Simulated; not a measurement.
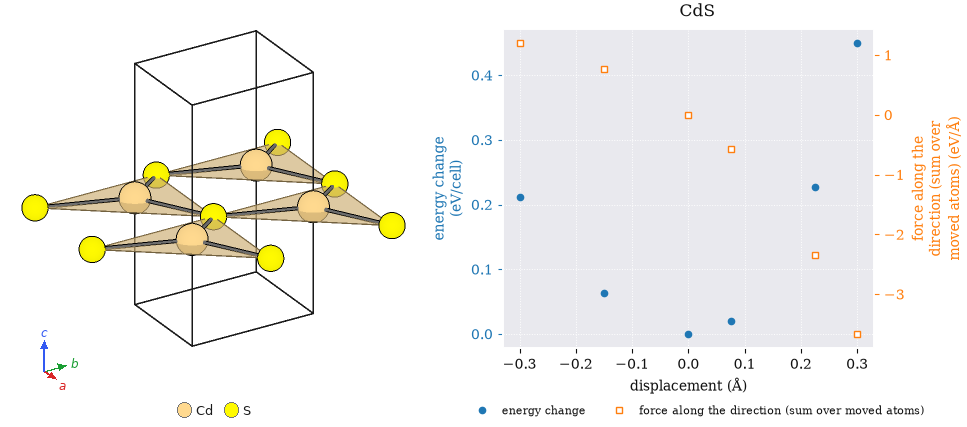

The picture above shows the energy change and force along the direction (sum over moved atoms) against displacement for CdS, space group P3m1 (No. 156). The cell is drawn beside the plot.

Cell as given: a = 4.261 Å, b = 4.261 Å, c = 5.804 Å, α = 90.00°, β = 90.00°, γ = 120.00°; 2 atoms.

How it was computed, with an electronic-structure code: all atoms of one element of a crystal moved along a line, all else fixed, by plane-wave density functional theory with PAW datasets, free energies less that of the undisturbed cell; scalar-relativistic. Level: LDA, no spin polarisation.

wave cutoff 420 eV; k mesh 9×9×6; occupations Gaussian; smearing width 0.05 eV; k shift (0, 0, 0) (mesh steps); start as given; moved element S; direction (−0.8659, −0.4999, 0.01978) (Cartesian unit vector).

Tabulate the plotted points.

```json
{"displacement (Å)": "-0.300", "energy change (eV/cell)": "0.2124", "force along the direction (sum over moved atoms) (eV/Å)": "1.20"}
{"displacement (Å)": "-0.150", "energy change (eV/cell)": "0.0625", "force along the direction (sum over moved atoms) (eV/Å)": "0.76"}
{"displacement (Å)": "0.000", "energy change (eV/cell)": "0.0000", "force along the direction (sum over moved atoms) (eV/Å)": "0.00"}
{"displacement (Å)": "0.075", "energy change (eV/cell)": "0.0205", "force along the direction (sum over moved atoms) (eV/Å)": "-0.57"}
{"displacement (Å)": "0.225", "energy change (eV/cell)": "0.2267", "force along the direction (sum over moved atoms) (eV/Å)": "-2.34"}
{"displacement (Å)": "0.300", "energy change (eV/cell)": "0.4495", "force along the direction (sum over moved atoms) (eV/Å)": "-3.66"}
```

Note: odd k mesh can miss points on the zone edge; reference crystal is not relaxed.

Cost: 6 of the runs behind this (LDA single point; inputs of 2 atoms) took 6.4 to 16 s of wall time each (median 14 s), on one thread (processor not recorded). The program was a development build.
